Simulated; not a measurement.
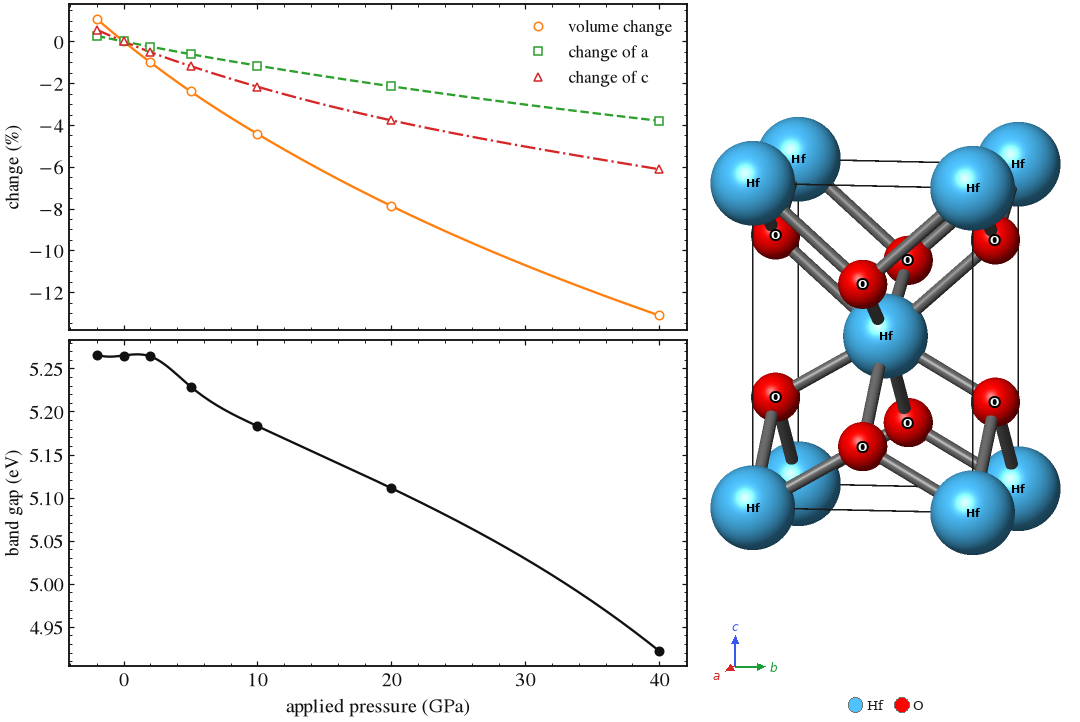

Plotted: volume change, band gap, change of a and change of c against applied pressure for HfO₂, space group P4_2/nmc (No. 137). The conventional cell is drawn beside the plot.

Starting cell:
```xyz
6
Lattice="3.5768 0.0000 0.0000 0.0000 3.5768 0.0000 0.0000 0.0000 5.2027" Properties=species:S:1:pos:R:3 pbc="T T T"
Hf    1.7884    1.7884    2.6014
Hf    0.0000    0.0000    0.0000
O     0.0000    1.7884    3.6221
O     1.7884    0.0000    4.1819
O     1.7884    0.0000    1.5806
O     0.0000    1.7884    1.0208
```

Computed with an electronic-structure code: volume, enthalpy and cell of a crystal along a series of hydrostatic pressures at zero temperature, keeping its symmetry; changes are against the given cell; the k mesh follows the cell and the gap; plane waves with PAW datasets, Γ-centred k mesh. Level: r2SCAN, no spin polarisation.

wave cutoff 500 eV; occupations Gaussian; k mesh at zero pressure 6×6×6; smearing width at zero pressure 0.02 eV.

The change of b equals the change of a.

Tabulate the plotted points.

```json
{"applied pressure (GPa)": "-2", "volume change (%)": "1.08", "band gap (eV)": "5.266", "change of a (%)": "0.26", "change of c (%)": "0.56"}
{"applied pressure (GPa)": "0", "volume change (%)": "0.00", "band gap (eV)": "5.265", "change of a (%)": "0.00", "change of c (%)": "0.00"}
{"applied pressure (GPa)": "2", "volume change (%)": "-1.00", "band gap (eV)": "5.264", "change of a (%)": "-0.25", "change of c (%)": "-0.51"}
{"applied pressure (GPa)": "5", "volume change (%)": "-2.39", "band gap (eV)": "5.229", "change of a (%)": "-0.61", "change of c (%)": "-1.18"}
{"applied pressure (GPa)": "10", "volume change (%)": "-4.43", "band gap (eV)": "5.183", "change of a (%)": "-1.16", "change of c (%)": "-2.17"}
{"applied pressure (GPa)": "20", "volume change (%)": "-7.88", "band gap (eV)": "5.111", "change of a (%)": "-2.15", "change of c (%)": "-3.78"}
{"applied pressure (GPa)": "40", "volume change (%)": "-13.12", "band gap (eV)": "4.922", "change of a (%)": "-3.80", "change of c (%)": "-6.12"}
```

Run times: 7 timed runs behind this (inputs of 6 atoms) took 32 s to 2.2 min of wall time each (median 1.7 min), on one thread of AMD EPYC 9R45 (Zen 5) or Arm Neoverse V2. For example: r2SCAN cell relaxation, 32 s. Launch command: `dft run input.yaml --threads 1 --pin off --max-ram 2560MiB --backend cpu --events-out ev --progress --plain --runs-dir out`. The hosts were shared, so the times are rough. The program was a development build.
